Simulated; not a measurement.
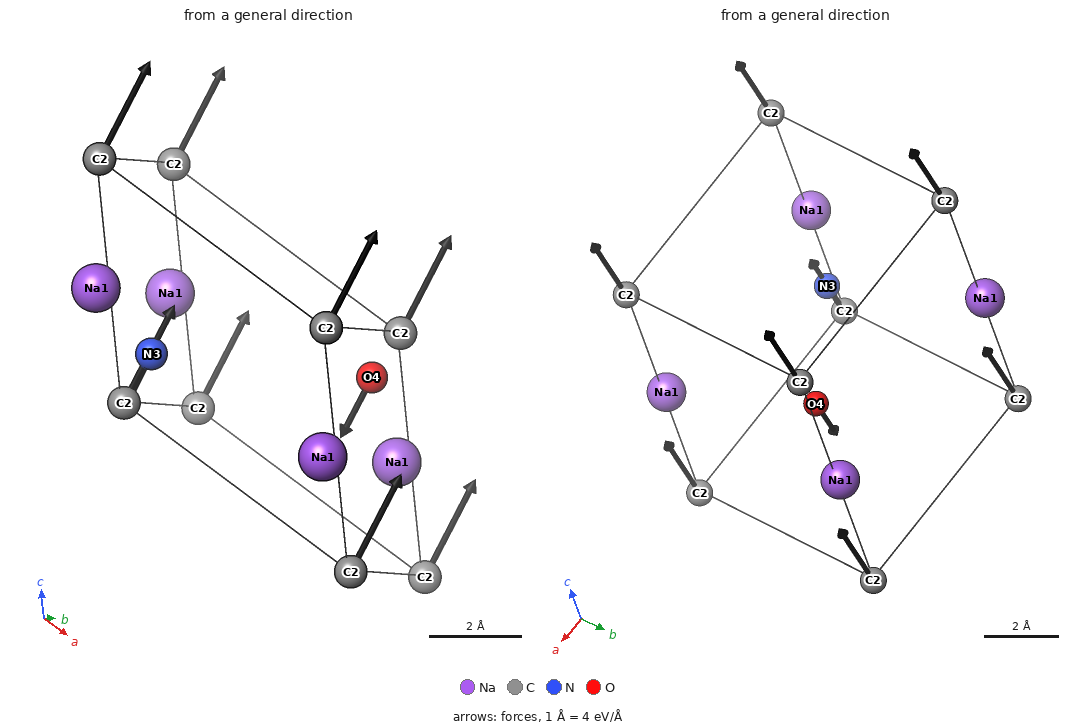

The structure above is drawn in spheres-only style and viewed from two general directions. Thin lines show the simulation cell, with boundary atoms drawn in all their periodic places. The arrows are the computed forces on the atoms.

System: NaCNO. All computed values are from DFT PBEsol, scalar-relativistic, plane waves, PAW. Settings: plane waves up to 420 eV, k-grid 4×4×6, Gaussian smearing of 0.02 eV, no spin polarisation.

Q: Judging by the arrows, is the geometry relaxed?

A: No. The atoms still feel forces of up to about 8.5 eV/Å, far above a usual threshold of 0.01 to 0.03 eV/Å.

Q: Which atom feels the largest force?

A: C2, about 8.5 eV/Å.

It goes back to a structure listed in the Materials Project. The cell was then strained or its atoms displaced on purpose. It was the input of a calculation with the program.

Time and hardware: the PBEsol single point behind this (4 atoms in its input) took 5.8 s of wall time on one thread (processor not recorded). The program was a development build.
